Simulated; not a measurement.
SiC: band-structure calculation

SiC (P6₃mc, 4 atoms in the cell), computed with DFT, PBE, plane waves, PAW, no spin polarisation.

The structure derives from a Materials Project entry. The geometry comes from this level: r2SCAN (a point of a series of strains). It belongs to a series of runs on one base structure; here: epitaxial_xy strain -2.5%.

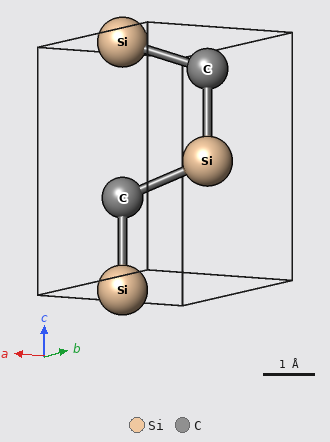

Fig. 1: The input geometry (ball-and-stick view of the cell of the calculation, seen at an oblique angle). Near neighbours in the crystal (not all of them lie inside the picture): Si has 4 C at 1.85 to 1.89 Å; C has 4 Si at 1.85 to 1.89 Å.

Key numbers

| quantity | value |
| --- | --- |
| outcome | converged |
| space group (tolerance 0.01 Å) | P6₃mc (186) |
| electrons treated | 16 |
| free energy | −1774.1609 eV |
| Fermi energy | 11.291 eV |
| gap on the k-point mesh | 1.95 eV |
| pressure | 14.85 GPa |
| largest force (length of the vector) | 0.040 eV/Å |
| hardware | 4 threads of Arm Neoverse V2, 24 GiB of memory available, shared host |
| wall time | 1.2 s (CPU time 4.4 s) |
| peak memory | 0.35 GiB |

Input file
```yaml
crystal:
  lattice:
    - [3.0000101912, 0.0, 0.0]
    - [-1.5000050956, 2.5980850372, 0.0]
    - [0.0, 0.0, 5.0709167896]
  atoms:
    - { symbol: Si, position: [0.3333333333, 0.6666666667, 0.5012143132] }
    - { symbol: Si, position: [0.6666666667, 0.3333333333, 1.0012143132] }
    - { symbol: C, position: [0.3333333333, 0.6666666667, 0.8737856868] }
    - { symbol: C, position: [0.6666666667, 0.3333333333, 0.3737856868] }
kpoints:
  mp_grid: { grid: [12, 12, 6] }
  band_path:
    path:
      - [0.0, 0.0, 0.0]
      - [0.5, 0.0, 0.0]
      - [0.3333333333, 0.3333333333, 0.0]
      - [0.0, 0.0, 0.5]
      - [0.5, 0.0, 0.5]
      - [0.3333333333, 0.3333333333, 0.5]
    npoints: 1
hamiltonian:
  xc: pbe
scf:
  occupations: { method: fermi_dirac, width: 0.02 }
  n_extra_bands: 5
output:
  forces: true
  stress: true
  eigenvalues: true
```

Command:
```bash
dft run input.yaml --threads 4 --pin off --max-ram 5529MiB --backend cpu --events-out ev --progress --plain --runs-dir out
```

What the program printed
```
scf.n_extra_bands = 5 over 8 filled bands (N_el = 16.0): the run solves 13 bands
Engine: dft, aarch64-unknown-linux-gnu
Pseudopotentials: kind: paw
Pseudopotential: Si, paw, valence charge 4, recommended cutoff 420 eV (normal), Si.paw
Pseudopotential: C, paw, valence charge 4, recommended cutoff 420 eV (normal), C.paw
Functional definition: PBE
  parameter kappa = 0.804
  parameter beta = 0.06672455060314922
  exchange = pbe_x(kappa = kappa, mu = beta*pi^2/3)
  correlation = pbe_c(beta = beta)
Crystal: 4 atoms, lattice volume = 39.524 Å³
Basis set: ecut = 420 eV, 749 PW (Γ), exchange–correlation on 48×48×72 points (8 copies of the dense FFT grid, shifted against one another)
Bands: 13, of which v1, the nominal top of the filled ones, is band 8 counted from 1 (7 counted from 0)
Symmetry: 12 space group operations
Space group: P63mc (ITA 186), of the structure as read, at distance tolerance 3.4e-5 Å
k-points: 76 of 864 (time reversal used)
Non-local potential: Si, projectors of the file, l = 0: 2, l = 1: 2, l = 2: 2
Non-local potential: C, projectors of the file, l = 0: 2, l = 1: 2, l = 2: 1
PAW form: soft (Blöchl's): semilocal exchange-correlation on the pseudo side does not see the compensation charge
PAW one-centre angular grid: Si, 110 points (default); XC on 64 Gauss nodes
PAW one-centre angular grid: C, 110 points (default); XC on 64 Gauss nodes
Initial density: superposition of atomic densities (neutral atoms: chi_scale 0, normalization atom), corrected by the library's trained network
Initial wavefunctions: pseudopotential atomic-orbital guess
Functional: x = pbe(κ = 0.804, μ = 0.2195149727645171), c = pbe(β = 0.06672455060314922)
SCF iter   1: F=—  HF=-1774.160814 eV  |F-HF|=—  |Δ(HF+E_count)|=         —  Δρ=2.58e-3  dr2=2.46e-3  ethr=1.77e-3  ⟨swp⟩=6.0  Hψ=6670  notcnv=0
preconditioner: auto → none  [insulator: Δε(μ)=1.930 eV  Ē_g=12.814 eV  σ=0.020 eV  W_gap=1.00  n_scr=2 (ndim 8)  ℏωp=23.6 eV  f_vac=0.000  D(μ)=0.00/eV (n_scr^D=0)  ε∞_Penn≈4.4]
SCF iter   2: F=—  HF=-1774.160789 eV  |F-HF|=—  |Δ(HF+E_count)|=   2.44e-5  Δρ=9.54e-4  dr2=1.84e-4  ethr=1.54e-5  ⟨swp⟩=2.4  Hψ=2463  notcnv=0  defer=69
SCF iter   3: F=—  HF=-1774.160831 eV  |F-HF|=—  |Δ(HF+E_count)|=   4.12e-5  Δρ=4.28e-4  dr2=2.73e-5  ethr=1.15e-6  ⟨swp⟩=2.3  Hψ=1469  notcnv=0  defer=69
SCF iter   4: F=—  HF=-1774.160875 eV  |F-HF|=—  |Δ(HF+E_count)|=   4.48e-5  Δρ=1.22e-4  dr2=2.35e-6  ethr=1.71e-7  ⟨swp⟩=2.3  Hψ=1513  notcnv=0  defer=69
iter 5 did not close the SCF: its close was put off for the readings that it lacked (scf_convergence_deferred on its scf_iter line)
SCF iter   5: F=-1774.160879 eV  HF=-1774.160879 eV  |F-HF|=5.27e-8  |Δ(HF+E_count)|=   3.30e-6  Δρ=1.61e-5  dr2=4.34e-8  ethr=1.47e-8  ⟨swp⟩=2.7  Hψ=1530  notcnv=0  defer=69
SCF iter   6: F=-1774.160879 eV  HF=-1774.160879 eV  |F-HF|=5.14e-10  |Δ(HF+E_count)|=   5.94e-8  Δρ=1.43e-6  dr2=3.01e-10  ethr=2.71e-10  ⟨swp⟩=5.4  Hψ=4689  notcnv=0
SCF 1 converged in 6 iterations: F = -1774.160879 eV  dr2 = 3.01e-10
  greatest PAW one-centre occupation: 0.651 electrons in one spin orbital (limit 2), on the C atom at site 3 (counted from 0), in its partial waves of l = 0
NSCF: frozen V_eff on 6 k-points
SCF converged after 6 iterations
Free energy (F): -1774.160879 eV
Harris-Foulkes:  -1774.160879 eV  (|F-HF|=5.14e-10)
Internal energy: -1774.160879 eV  (E = F + TS)
E sigma→0 (E₀):  -1774.160879 eV
Fermi energy:    11.290736 eV
--- Per-component energies (eV) ---
  E_band       = 64.966881
  E_kinetic    = 276.626037
  E_local      = -204.696613  (includes V_loc(G=0)·N_el)
  E_nonlocal   = 104.947932
  E_hartree    = 63.978837
  E_xc         = -212.742710
  E_vxc        = -220.996276  (∫ρ·V_xc dr)
  E_paw        = -1224.607947  (= ΣΔE_a)
  E_vpaw       = -18.871979  (= ΣTr[D̂ρ^β])
  E_aug_tail   = 0.000027  (compensation charges beyond the density's cutoff)
  E_ewald      = -577.666442
  E_smearing   = -0.000000  (= −TS)
  E_closure    = -0.000000  (closes the sum)
  Σ components = -1774.160879   (vs F -1774.160879, Δ=0.00e0)
--- Forces (eV/Å), atoms counted from 1 ---
  atom   1  Si     0.00000000    -0.00000000     0.04007733
  atom   2  Si     0.00000000     0.00000000     0.04007733
  atom   3  C      0.00000000     0.00000000    -0.04007984
  atom   4  C      0.00000000     0.00000000    -0.04007984
  max |Σ_I F_I| component: 5.02e-6 eV/Å
--- Stress (GPa, compression-positive) ---
       20.326024      -0.000000       0.000000
       -0.000000      20.326024       0.000000
        0.000000       0.000000       3.887739
  P = ⅓ Tr σ = 14.8466 GPa (148.466 kbar)
--- Band table (eV; the first three rows and the last of 76) ---
  k-point 0: bands = ["-5.7161", "-2.1987", "1.1559", "9.1093", "9.1093", "9.8783", "10.3143", "10.3143", "15.8955", "16.2706", "17.4288", "17.4288", "18.4776"]
  k-point 1: bands = ["-5.5818", "-2.7299", "1.9100", "9.0985", "9.1798", "9.1798", "10.2220", "10.2220", "16.0092", "16.8638", "17.4682", "17.4682", "18.2335"]
  k-point 2: bands = ["-5.1827", "-3.6737", "3.5096", "7.3787", "9.3788", "9.3788", "9.9785", "9.9785", "16.3414", "17.4228", "17.6542", "17.6542", "18.3256"]
  k-point 75: bands = ["-0.6376", "-0.6376", "2.4115", "2.4115", "4.3461", "4.3461", "8.2892", "8.2892", "15.2847", "15.2847", "16.0323", "16.0323", "21.4349"]
```

File bands.tsv
```
# k_distance	band_0	band_1	band_2	band_3	band_4	band_5	band_6	band_7	band_8	band_9	band_10	band_11	band_12
# fermi_ev = 11.290736
# lock_threshold_ev = 1e-6
# [0, 0, 0] at k_distance = 0.000000
# [0.5, 0, 0] at k_distance = 1.209195
# [0.3333333333, 0.3333333333, 0] at k_distance = 1.907325
# [0, 0, 0.5] at k_distance = 3.434858
# [0.5, 0, 0.5] at k_distance = 4.644053
# [0.3333333333, 0.3333333333, 0.5] at k_distance = 5.342183
# levels_relative_to = fermi_ev
# free_energy_ev = -1774.160879
# largest_residual_norms_ev = 4.566e-4 5.433e-4 1.173e-3 1.216e-3 5.985e-4 7.007e-4 6.783e-4 9.319e-4 9.736e-4 2.229e-3 6.450e-4 1.180e-3 8.726e-4
0.000000	-17.006859	-13.489445	-10.134861	-2.181478	-2.181478	-1.412431	-0.976394	-0.976394	4.604802	4.979904	6.138102	6.138102	7.186847
1.209195	-13.436526	-12.005376	-9.043992	-7.611699	-6.665993	-4.518808	-4.295644	-2.265822	2.023577	2.970560	6.197917	6.306199	8.848435
1.907325	-12.211348	-12.211348	-8.024036	-7.432314	-7.432314	-5.230485	-5.230485	-5.175836	0.974547	7.333357	7.812403	7.812403	9.087349
3.434858	-15.824318	-15.824318	-5.879441	-5.879441	-1.623111	-1.623111	-1.623111	-1.623111	5.566271	5.566271	6.774041	6.774041	6.774041
4.644053	-12.585014	-12.585014	-9.526206	-9.526206	-3.615097	-3.615097	-3.451529	-3.451529	2.190244	2.190244	4.336672	4.336672	9.519255
5.342183	-11.928309	-11.928309	-8.879203	-8.879203	-6.944666	-6.944666	-3.001576	-3.001576	3.993925	3.993925	4.741568	4.741568	10.144136
```

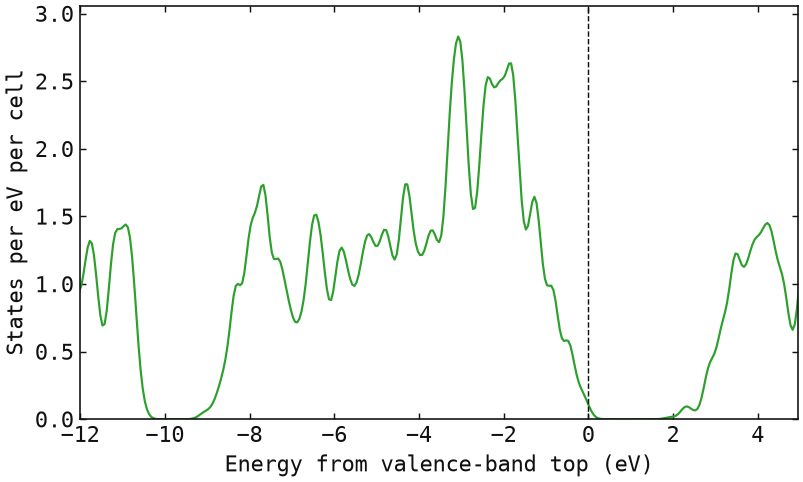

Fig. 2: Density of states (the curve is built from the levels of the k mesh with Gaussians 0.3 eV wide, which also blur the band edges), with energies from the valence-band top. There is a gap of 1.95 eV on the k-point mesh. Small ripples come from the finite k-point mesh.
